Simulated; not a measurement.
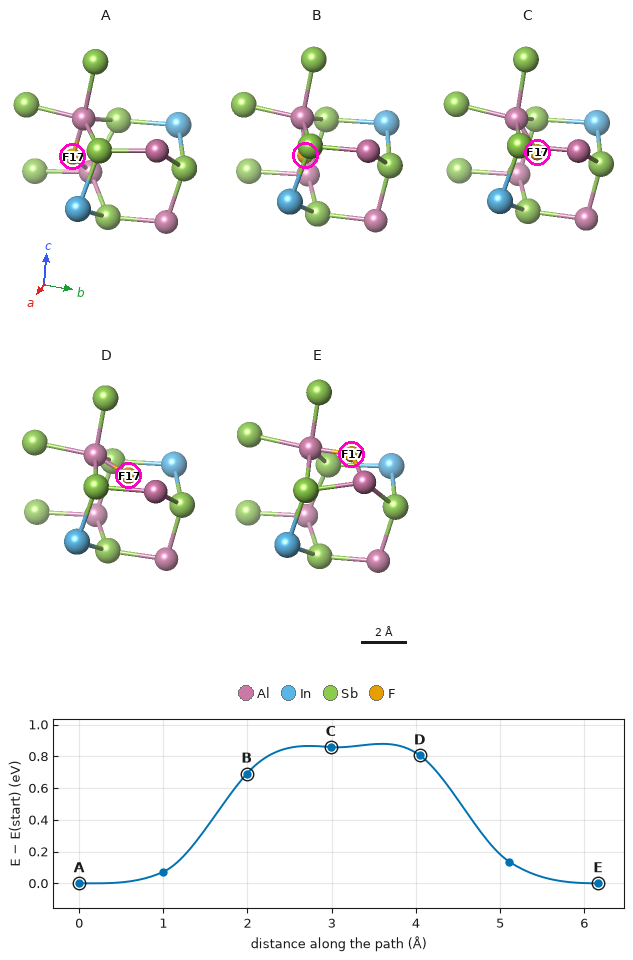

A nudged-elastic-band calculation for a defect cell of composition Al4In4Sb8F (cell charge −1) (17 atoms in the cell). Images are numbered from 0 (start) to 6 (end). Frames A to E are images 0, 2, 3, 4, 6. The picture is a ball-and-stick view of the atoms within 5.0 Å of the middle of the path, seen slightly off an axis. The moving atom is ringed, with any periodic copies. Bonds to atoms that aren't drawn are left out.

Theory: DFT PBEsol, scalar-relativistic, plane waves, PAW. Set-up: plane-wave cutoff 420 eV; k-point mesh 3 × 3 × 3; Gaussian smearing 0.02 eV; 5 movable images; climbing image.

### Read off the barrier and say what moves.

The F atom travels furthest, 3.99 Å from end to end, roughly along [1 1 1], on a path that bends up to 0.85 Å away from the straight line. At the highest image its nearest neighbour (Al) is 1.79 Å away, against 1.94 Å at the start, and the surrounding atoms stand up to 0.43 Å off the mean of their end positions. The barrier is about 0.86 eV in both directions, with image 3 at the top; the ends have the same energy. The band is converged.

Limits of the set-up: the cell is charged, on a uniform background, and energies carry no finite-size correction.

The run took 28 min on 4 threads of AMD EPYC 9R45 96-Core Processor (Zen 5), on a shared host, peak memory 4.8 GiB.
